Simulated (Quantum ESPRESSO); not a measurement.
## Molecular dynamics of C (part 1 of 2)

The run: molecular dynamics of C (2 atoms in the cell). Method and program: Kohn-Sham DFT of a periodic cell, PW91, GBRV 1.5 PBE, no spin polarisation (Quantum ESPRESSO 7.5).

The structure derives from an entry of the Crystallography Open Database.

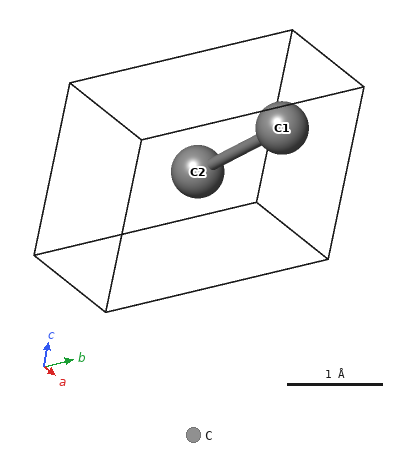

*The structure as given in the input (ball-and-stick view of the cell of the calculation, seen slightly off an axis; atoms are numbered from 1 in the order of the input). An atom can appear more than once, as a periodic image.*

The input:
```
&CONTROL
  calculation = 'md'
  prefix = 'pwscf'
  outdir = './tmp'
  pseudo_dir = './pseudo'
  tprnfor = .true.
  disk_io = 'low'
  nstep = 20
  dt = 40
/
&SYSTEM
  ibrav = 0
  nat = 2
  ntyp = 1
  ecutwfc = 45
  ecutrho = 360
  nbnd = 9
  input_dft = 'pw91'
  occupations = 'smearing'
  smearing = 'mp'
  degauss = 0.00367493
  nosym = .true.
/
&ELECTRONS
  conv_thr = 1d-08
  electron_maxstep = 120
  mixing_beta = 0.5
/
&IONS
  ion_temperature = 'svr'
  tempw = 900
  nraise = 5
  pot_extrapolation = 'second_order'
  wfc_extrapolation = 'second_order'
/
ATOMIC_SPECIES
C     12.0110 c_pbe_v1.2.uspp.F.UPF
CELL_PARAMETERS angstrom
   0.0000000000    1.7833700000    1.7833700000
   1.7833700000    0.0000000000    1.7833700000
   1.7833700000    1.7833700000    0.0000000000
ATOMIC_POSITIONS crystal
C      0.7477760000    0.7530630000    0.7541630000
C      0.4892810000    0.4986030000    0.4935990000
K_POINTS automatic
11 11 11 0 0 0
```

Hardware: 1 thread of Intel Xeon @ 2.80GHz (Skylake/Cascade Lake), 24 GiB of memory available, shared host.

Launch command:
```bash
OMP_NUM_THREADS=1 pw.x -in pw.in > pw.out
```

Output:
```
This program is part of the open-source Quantum ESPRESSO suite
     for quantum simulation of materials; please cite
         "P. Giannozzi et al., J. Phys.:Condens. Matter 21 395502 (2009);
         "P. Giannozzi et al., J. Phys.:Condens. Matter 29 465901 (2017);
         "P. Giannozzi et al., J. Chem. Phys. 152 154105 (2020);
          URL
     in publications or presentations arising from this work. More details at

     IMPORTANT: XC functional enforced from input :
     Exchange-correlation= PW91
                           (   1   4   2   2   0   0   0)
     Any further DFT definition will be discarded
     Please, verify this is what you really want

     G-vector sticks info
     --------------------
     sticks:   dense  smooth     PW     G-vecs:    dense   smooth      PW
     Sum         559     283    109                 8801     3119     701

     Using Slab Decomposition

     bravais-lattice index     =            0
     lattice parameter (alat)  =       4.7660  a.u.
     unit-cell volume          =      76.5510 (a.u.)^3
     number of atoms/cell      =            2
     number of atomic types    =            1
     number of electrons       =         8.00
     number of Kohn-Sham states=            9
     kinetic-energy cutoff     =      45.0000  Ry
     charge density cutoff     =     360.0000  Ry
     scf convergence threshold =      1.0E-08
     mixing beta               =       0.5000
     number of iterations used =            8  plain     mixing
     energy convergence thresh.=      0.0E+00
     force convergence thresh. =      0.0E+00
     Exchange-correlation= PW91
                           (   1   4   2   2   0   0   0)
     nstep                     =           20

     celldm(1)=   4.766014  celldm(2)=   0.000000  celldm(3)=   0.000000
     celldm(4)=   0.000000  celldm(5)=   0.000000  celldm(6)=   0.000000

     crystal axes: (cart. coord. in units of alat)
               a(1) = (   0.000000   0.707107   0.707107 )
               a(2) = (   0.707107   0.000000   0.707107 )
               a(3) = (   0.707107   0.707107   0.000000 )

     reciprocal axes: (cart. coord. in units 2 pi/alat)
               b(1) = ( -0.707107  0.707107  0.707107 )
               b(2) = (  0.707107 -0.707107  0.707107 )
               b(3) = (  0.707107  0.707107 -0.707107 )

     PseudoPot. # 1 for C  read from file:
     c_pbe_v1.2.uspp.F.UPF
     Pseudo is Ultrasoft + core correction, Zval =  4.0
     Generated by new atomic code, or converted to UPF format
     Using radial grid of  721 points,  4 beta functions with:
                l(1) =   0
                l(2) =   0
                l(3) =   1
                l(4) =   1
     Q(r) pseudized with  8 coefficients,  rinner =    1.100   1.100   1.100

     atomic species   valence    mass     pseudopotential
     C                 4.00    12.01100     C ( 1.00)

     No symmetry found

   Cartesian axes

     site n.     atom                  positions (alat units)
         1        C      tau(   1) = (   1.0657697   1.0620313   1.0612534  )
         2        C      tau(   2) = (   0.7015928   0.6950011   0.6985395  )

     number of k points=   666  Methfessel-Paxton smearing, width (Ry)=  0.0037

     Number of k-points >= 100: set verbosity='high' to print them.

     Dense  grid:     8801 G-vectors     FFT dimensions: (  30,  30,  30)

     Smooth grid:     3119 G-vectors     FFT dimensions: (  24,  24,  24)

     Initial potential from superposition of free atoms

     starting charge       7.9999, renormalised to       8.0000
     Starting wfcs are    8 randomized atomic wfcs +    1 random wfcs

     Self-consistent Calculation

     iteration #  1     ecut=    45.00 Ry     beta= 0.50
     Davidson diagonalization with overlap
     ethr =  1.00E-02,  avg # of iterations =  4.3

     total energy              =     -22.98742279 Ry
     estimated scf accuracy    <       0.12026222 Ry

     iteration #  2     ecut=    45.00 Ry     beta= 0.50
     Davidson diagonalization with overlap
     ethr =  1.50E-03,  avg # of iterations =  1.1

     total energy              =     -22.98543405 Ry
     estimated scf accuracy    <       0.01724618 Ry

     iteration #  3     ecut=    45.00 Ry     beta= 0.50
     Davidson diagonalization with overlap
     ethr =  2.16E-04,  avg # of iterations =  2.2

     total energy              =     -22.98696250 Ry
     estimated scf accuracy    <       0.00017878 Ry

     iteration #  4     ecut=    45.00 Ry     beta= 0.50
     Davidson diagonalization with overlap
     ethr =  2.23E-06,  avg # of iterations =  4.4

     total energy              =     -22.98699124 Ry
     estimated scf accuracy    <       0.00000138 Ry

     iteration #  5     ecut=    45.00 Ry     beta= 0.50
     Davidson diagonalization with overlap
     ethr =  1.72E-08,  avg # of iterations =  2.2

     total energy              =     -22.98699181 Ry
     estimated scf accuracy    <       0.00000008 Ry

     iteration #  6     ecut=    45.00 Ry     beta= 0.50
     Davidson diagonalization with overlap
     ethr =  9.59E-10,  avg # of iterations =  1.9

     End of self-consistent calculation

     Number of k-points >= 100: set verbosity='high' to print the bands.

     the Fermi energy is    16.8174 ev

!    total energy              =     -22.98699183 Ry
     estimated scf accuracy    <          3.1E-09 Ry
     smearing contrib. (-TS)   =       0.00000000 Ry
     internal energy E=F+TS    =     -22.98699183 Ry

     convergence has been achieved in   6 iterations

     Forces acting on atoms (cartesian axes, Ry/au):

     atom    1 type  1   force =    -0.03501676   -0.04608234   -0.02910595
     atom    2 type  1   force =     0.03501676    0.04608234    0.02910595

     Total force =     0.091618     Total SCF correction =     0.000005

     Molecular Dynamics Calculation

     Starting temperature  =   900.00 K

     temperature is controlled by stochastic velocity rescaling
     Characteristic time   =  5*timestep
     mass C                =    12.01
     Time step             =    40.00 a.u.,  1.9351 femto-seconds

     Entering Dynamics:    iteration =     1
                           time      =   0.0019 pico-seconds

     Canonical sampling velocity rescaling

ATOMIC_POSITIONS (crystal)
C                0.7510473891        0.7511807788        0.7617253057
C                0.4860096109        0.5004852212        0.4860366943

     kinetic energy (Ekin) =           0.01442010 Ry
     temperature           =        1517.83598747 K
     Ekin + Etot (const)   =         -22.97257173 Ry

     Linear momentum :    0.0000000000   -0.0000000000   -0.0000000000

     NEW-OLD atomic charge density approx. for the potential

     Self-consistent Calculation

     iteration #  1     ecut=    45.00 Ry     beta= 0.50
     Davidson diagonalization with overlap
     ethr =  1.00E-06,  avg # of iterations =  6.8

     total energy              =     -22.97967753 Ry
     estimated scf accuracy    <       0.00027181 Ry

     iteration #  2     ecut=    45.00 Ry     beta= 0.50
     Davidson diagonalization with overlap
     ethr =  3.40E-06,  avg # of iterations =  1.0

     total energy              =     -22.97967806 Ry
     estimated scf accuracy    <       0.00003817 Ry

     iteration #  3     ecut=    45.00 Ry     beta= 0.50
     Davidson diagonalization with overlap
     ethr =  4.77E-07,  avg # of iterations =  1.2

     total energy              =     -22.97968230 Ry
     estimated scf accuracy    <       0.00000076 Ry

     iteration #  4     ecut=    45.00 Ry     beta= 0.50
     Davidson diagonalization with overlap
     ethr =  9.54E-09,  avg # of iterations =  1.1

     End of self-consistent calculation

     Number of k-points >= 100: set verbosity='high' to print the bands.

     the Fermi energy is    16.7873 ev

!    total energy              =     -22.97968235 Ry
     estimated scf accuracy    <          3.2E-09 Ry
     smearing contrib. (-TS)   =       0.00000000 Ry
     internal energy E=F+TS    =     -22.97968235 Ry

     convergence has been achieved in   4 iterations

     Forces acting on atoms (cartesian axes, Ry/au):

     atom    1 type  1   force =    -0.05832673   -0.09760206   -0.02462384
     atom    2 type  1   force =     0.05832673    0.09760206    0.02462384

     Total force =     0.164527     Total SCF correction =     0.000073

     Entering Dynamics:    iteration =     2
                           time      =   0.0039 pico-seconds

     Canonical sampling velocity rescaling

ATOMIC_POSITIONS (crystal)
C                0.7521487967        0.7500675659        0.7646271568
C                0.4849082033        0.5015984341        0.4831348432

     kinetic energy (Ekin) =           0.00365590 Ry
     temperature           =         384.81401401 K
     Ekin + Etot (const)   =         -22.97602645 Ry

     Linear momentum :    0.0000000000   -0.0000000000   -0.0000000000

     first order wave-functions extrapolation
     first order charge density extrapolation

     Self-consistent Calculation

[... 50 further cycles ...]
     iteration #  2     ecut=    45.00 Ry     beta= 0.50
     Davidson diagonalization with overlap
     ethr =  2.65E-08,  avg # of iterations =  1.0

     total energy              =     -22.97919693 Ry
     estimated scf accuracy    <       0.00000036 Ry

     iteration #  3     ecut=    45.00 Ry     beta= 0.50
     Davidson diagonalization with overlap
     ethr =  4.55E-09,  avg # of iterations =  1.0

     total energy              =     -22.97919698 Ry
     estimated scf accuracy    <       0.00000002 Ry

     iteration #  4     ecut=    45.00 Ry     beta= 0.50
     Davidson diagonalization with overlap
     ethr =  2.04E-10,  avg # of iterations =  1.1

     End of self-consistent calculation

     Number of k-points >= 100: set verbosity='high' to print the bands.

     the Fermi energy is    16.7963 ev

!    total energy              =     -22.97919699 Ry
     estimated scf accuracy    <          2.4E-09 Ry
     smearing contrib. (-TS)   =       0.00000000 Ry
     internal energy E=F+TS    =     -22.97919699 Ry

     convergence has been achieved in   4 iterations

     Forces acting on atoms (cartesian axes, Ry/au):

     atom    1 type  1   force =    -0.05739545   -0.09708159   -0.03225914
     atom    2 type  1   force =     0.05739545    0.09708159    0.03225914

     Total force =     0.165890     Total SCF correction =     0.000020

     Entering Dynamics:    iteration =    18
                           time      =   0.0348 pico-seconds

     Canonical sampling velocity rescaling

ATOMIC_POSITIONS (crystal)
C                0.7476354243        0.7505035284        0.7545558895
C                0.4894215757        0.5011624716        0.4932061105

     kinetic energy (Ekin) =           0.01130213 Ry
     temperature           =        1189.64355176 K
     Ekin + Etot (const)   =         -22.96789486 Ry

     Linear momentum :   -0.0000000000    0.0000000000   -0.0000000000

     second order wave-functions extrapolation
     second order charge density extrapolation

     Self-consistent Calculation

     iteration #  1     ecut=    45.00 Ry     beta= 0.50
     Davidson diagonalization with overlap
     ethr =  1.00E-06,  avg # of iterations =  5.1

     Threshold (ethr) on eigenvalues was too large:
     Diagonalizing with lowered threshold

     Davidson diagonalization with overlap
     ethr =  1.73E-08,  avg # of iterations =  2.0

     total energy              =     -22.98776498 Ry
     estimated scf accuracy    <       0.00000141 Ry

     iteration #  2     ecut=    45.00 Ry     beta= 0.50
     Davidson diagonalization with overlap
     ethr =  1.76E-08,  avg # of iterations =  1.0

     total energy              =     -22.98776523 Ry
     estimated scf accuracy    <       0.00000025 Ry

     iteration #  3     ecut=    45.00 Ry     beta= 0.50
     Davidson diagonalization with overlap
     ethr =  3.12E-09,  avg # of iterations =  1.0

     End of self-consistent calculation

     Number of k-points >= 100: set verbosity='high' to print the bands.

     the Fermi energy is    16.8288 ev

!    total energy              =     -22.98776528 Ry
     estimated scf accuracy    <          6.4E-09 Ry
     smearing contrib. (-TS)   =       0.00000000 Ry
     internal energy E=F+TS    =     -22.98776528 Ry

     convergence has been achieved in   3 iterations

     Forces acting on atoms (cartesian axes, Ry/au):

     atom    1 type  1   force =    -0.02536183   -0.04904682   -0.01637906
     atom    2 type  1   force =     0.02536183    0.04904682    0.01637906

     Total force =     0.081450     Total SCF correction =     0.000034

     Entering Dynamics:    iteration =    19
                           time      =   0.0368 pico-seconds

     Canonical sampling velocity rescaling

ATOMIC_POSITIONS (crystal)
C                0.7418393210        0.7489179477        0.7455308923
C                0.4952176790        0.5027480523        0.5022311077
```

Run time: the PW91 dynamics run behind this (2 atoms in its input) took 4.6 min of wall time on one thread of Intel Xeon at 2.8 GHz (Skylake/Cascade Lake). The machine was shared, so the time is rough.
